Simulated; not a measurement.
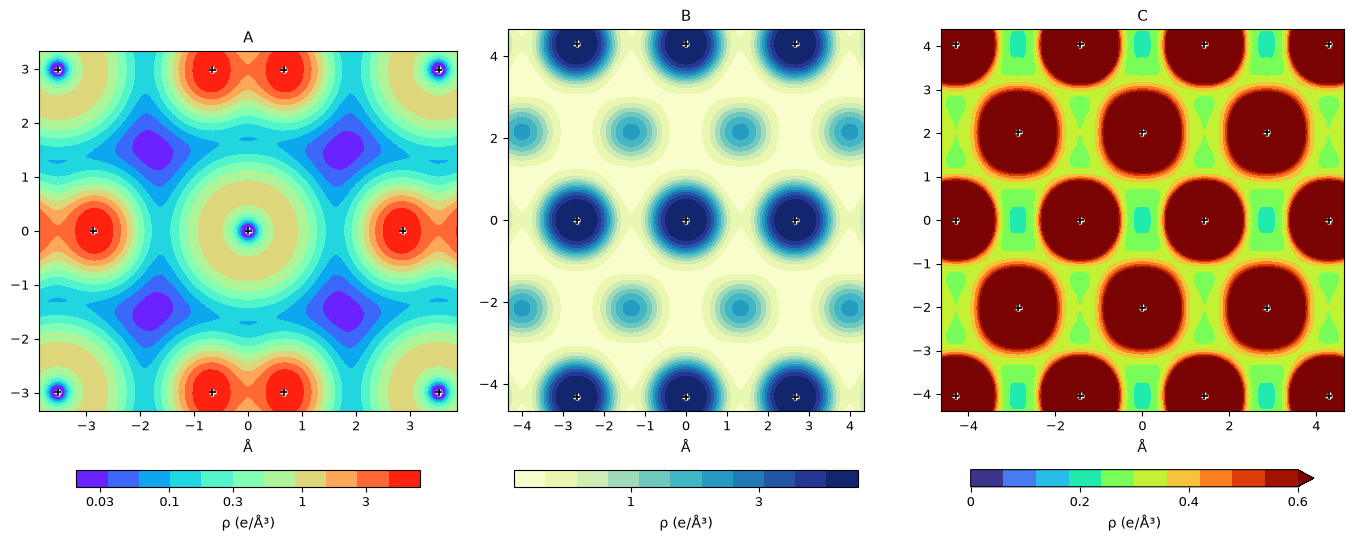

The valence electron density of 3 systems, each on a plane through atoms (crosses mark nuclei in the plane).

These are results of an electronic-structure code, DFT PBEsol, scalar-relativistic, plane waves, PAW, not measurements.

System 1: CsO$_{2}$, the (11̄0) plane of the conventional cell. Space group I4/mmm; changed on purpose from its base cell (volume × 0.94, shape and atoms relaxed); spin-polarised.

```
Cs O
1.0
     4.22602    0.00000    0.00000
     0.00000    4.22602    0.00000
     0.00000    0.00000    7.05808
Cs O
2 4
Direct
  0.00000 0.00000 0.00000
  0.50000 0.50000 0.50000
  0.00000 0.00000 0.40615
  0.50000 0.50000 0.90615
  0.00000 0.00000 0.59385
  0.50000 0.50000 0.09385
```

System 2: Re, the (010) plane of the conventional cell. Space group P6₃/mmc; changed on purpose from its base cell (volume × 0.91, shape and atoms relaxed); computed pressure about 45 GPa in this cell; computed without spin polarisation.

```
Re
1.0
     2.66525    0.00000    0.00000
    -1.33262    2.30817    0.00000
     0.00000    0.00000    4.30569
Re
2
Direct
  0.33333 0.66667 0.25000
  0.66667 0.33333 0.75000
```

System 3: TiFe, the (101) plane of the conventional cell. Space group Pm-3m; changed on purpose from its base cell (volume × 0.94); computed pressure about 15 GPa in this cell; computed without spin polarisation.

Question: Match each panel to its system.

Answer: Panel A is system 1, CsO$_{2}$: the plane holds Cs and O. O–O (1.32 Å): ρ at the midpoint is about 2.7 e/Å³. Panel B is system 2, Re: the plane holds Re. Re–Re (2.67 Å): the density is about 0.49 e/Å³ at the midpoint. Panel C is system 3, TiFe: the plane holds Ti and Fe. Ti–Fe (2.47 Å): ρ is about 0.35 e/Å³ halfway.

Wall-clock times: PBEsol single point (2 atoms), 3.8 s; PBEsol fixed-volume relaxation (2 runs, 2 to 3 atoms), 34 s to 2.5 min each. They ran on one thread of Arm Neoverse V1 or Intel Xeon at 2.5 GHz (Skylake/Cascade Lake). Launch command: `dft run input.yaml --threads 1 --pin off --max-ram 2560MiB --backend cpu --events-out ev --progress --plain --runs-dir out`. The times give a sense of scale, and aren't a controlled comparison. The hosts were shared, so the times are rough. The program was a development build.
